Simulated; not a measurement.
Read the following structure.

```
CELL_PARAMETERS angstrom
3.13087 0.00000 0.00000
0.00000 3.13087 0.00000
0.00000 0.00000 3.13087
ATOMIC_POSITIONS crystal
Mo 0.00000 0.00000 0.00000
Mo 0.50000 0.50000 0.50000
```

> Work out the structure from the coordinates.

The element is molybdenum. Its lattice is body-centred cubic, its space group Im-3m (No. 229). The structure is of the kind named body-centred cubic (W type). The cell holds two atoms. Each Mo is bonded to eight Mo in a cubic arrangement at 2.71 Å. Some metal-metal contacts may not be counted. The bonds build a three-dimensional framework.

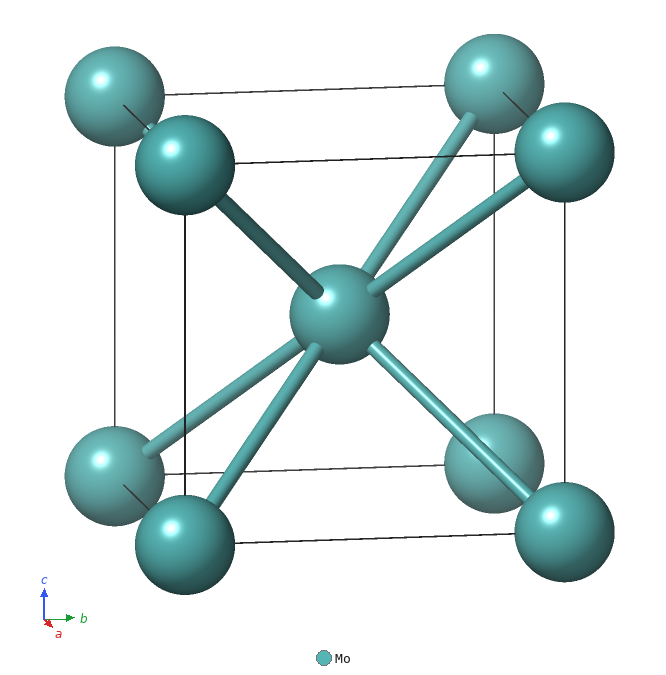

Structure drawing (ball-and-stick), viewed slightly off an axis. The conventional unit cell is drawn as a box. Colours: molybdenum teal.

Starting structure: a structure as deposited in the Crystallography Open Database. The cell was then strained or its atoms displaced on purpose. It went into a calculation with the program.

At this level of theory the cell isn't at rest (compressed, at 8 GPa), so its distances can differ from those at equilibrium, the more so the softer the solid.

Run time: the PBE elastic-constant run behind this needed 48 s of wall time on one thread of Intel Xeon Platinum 8488C (Sapphire Rapids), with a peak memory of 0.56 GiB. Command: `dft run input.yaml --threads 1 --pin off --max-ram 3072MiB --backend cpu --events-out ev --progress --plain --runs-dir out`. The host was shared, and the program was a development build.
